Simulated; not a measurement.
Read the following structure.

```cif
data_structure
_symmetry_space_group_name_H-M 'P 1'
_symmetry_Int_Tables_number 1
_cell_length_a 3.0178
_cell_length_b 3.0178
_cell_length_c 17.1532
_cell_angle_alpha 90.000
_cell_angle_beta 90.000
_cell_angle_gamma 120.000
_cell_volume 135.29
loop_
_atom_site_label
_atom_site_type_symbol
_atom_site_fract_x
_atom_site_fract_y
_atom_site_fract_z
_atom_site_occupancy
W1 W 0.00000 0.00000 0.00000 1
N1 N 0.33333 0.66667 0.93939 1
N2 N 0.00000 0.00000 0.72728 1
W2 W 0.66667 0.33333 0.33333 1
N3 N 0.00000 0.00000 0.27272 1
N4 N 0.66667 0.33333 0.06061 1
W3 W 0.33333 0.66667 0.66667 1
N5 N 0.66667 0.33333 0.60605 1
N6 N 0.33333 0.66667 0.39395 1
```

Q: Interpret the file: composition, symmetry and coordination.

A: The material is WN2. It is rhombohedral (trigonal R), space group R-3m (No. 166). This arrangement goes by the name cadmium chloride (CdCl₂) type. Atoms per cell: 9 (3 W, 6 N). W is coordinated by six N in a distorted octahedral arrangement at 2.03 Å. Around each N lie three W in a trigonal pyramidal arrangement at 2.03 Å. Some metal-metal contacts may not be counted. The contacts within bonding distance build WN2 layers parallel to (001).

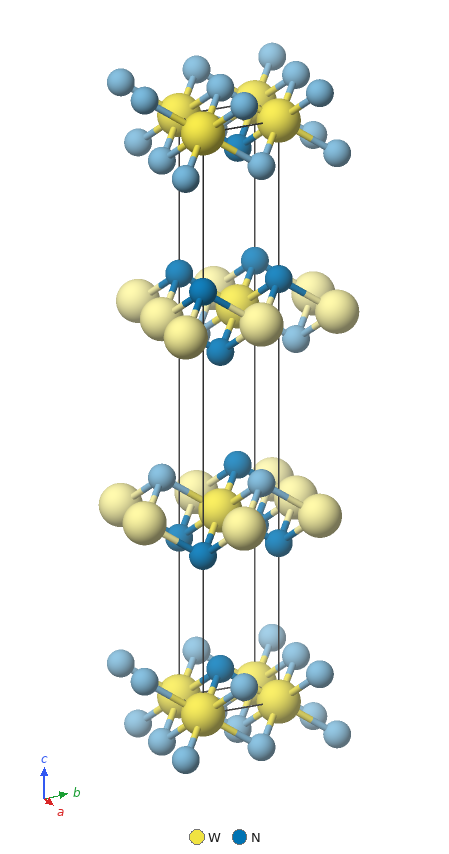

Structure drawing (ball-and-stick), viewed slightly off an axis. The conventional unit cell is drawn as a box. Every bond is drawn to its end, so some atoms lie outside the box, in fainter colours.

It goes back to a structure based on an entry of the Crystallography Open Database. The final geometry of a relaxation with the program, DFT PBE, scalar-relativistic, plane waves, PAW is shown.

Timing: the PBE cell relaxation behind this (3 atoms in its input) took 50 s of wall time on 4 threads of Arm Neoverse V1, with a peak memory of 0.53 GiB. Command: `dft run input.yaml --threads 4 --pin off --max-ram 9216MiB --backend cpu --events-out ev --progress --plain --runs-dir out`. The host was shared with other jobs. The program was a development build.
